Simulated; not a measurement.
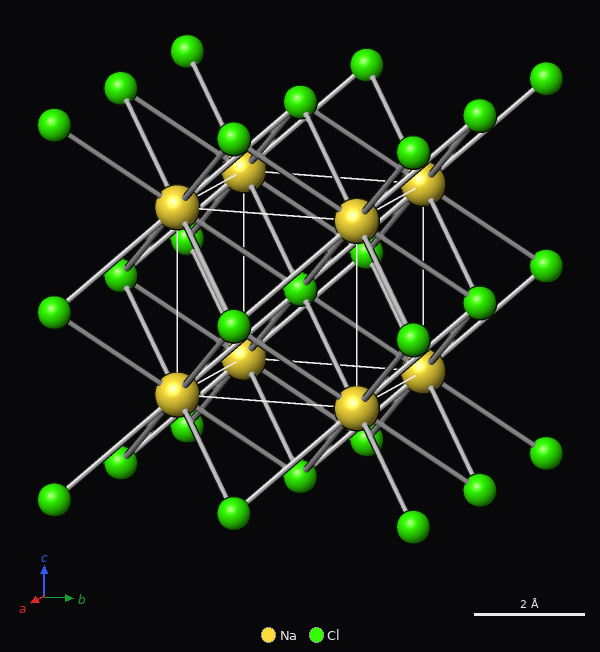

Reference structure: a symmetric starting cell of NaCl. The picture is a ball-and-stick view of the cell of the calculation, seen slightly off an axis.

Level of theory: DFT PBEsol, scalar-relativistic, plane waves, PAW. (plane-wave cutoff 420 eV; k-point mesh 6 × 6 × 6; occupations gaussian; smearing width 0.02 eV; no spin polarisation)

Now this is done to it. The cell is strained by +2.9 % along a and −3.1 % across it (volume −3.4 %) and atoms are displaced by 0.03 Å relative to the cell: Cl 0.03 Å along +a, Na 0.03 Å along −a. No relaxation follows. The starting cell wasn't computed here and needn't be at equilibrium, so the pressure needn't be due to the change alone.

What is the effect?

Answer. Among the bonded contacts that change: Cl–Na 3.033 → 2.964 to 3.038 Å. The space group (tolerance 0.01 Å) goes from Pm-3m (No. 221) to P4mm (No. 99). The pressure is −0.2 GPa (not all of it need come from the change, since the unchanged cell can be under pressure at this level too). The principal stresses (compression positive) are −3.3 GPa along a and 1.3 GPa across it. The largest forces, 0.023 eV/Å, act on Na and Cl.

The changed structure in the same view:

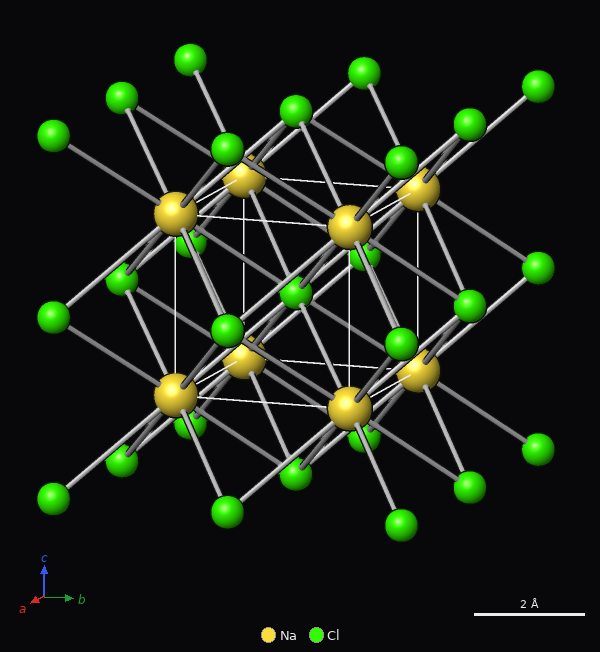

Time and hardware: the PBEsol single point behind this (2 atoms in its input) needed 2.3 s (wall time) on one thread (processor not recorded). The program was a development build.
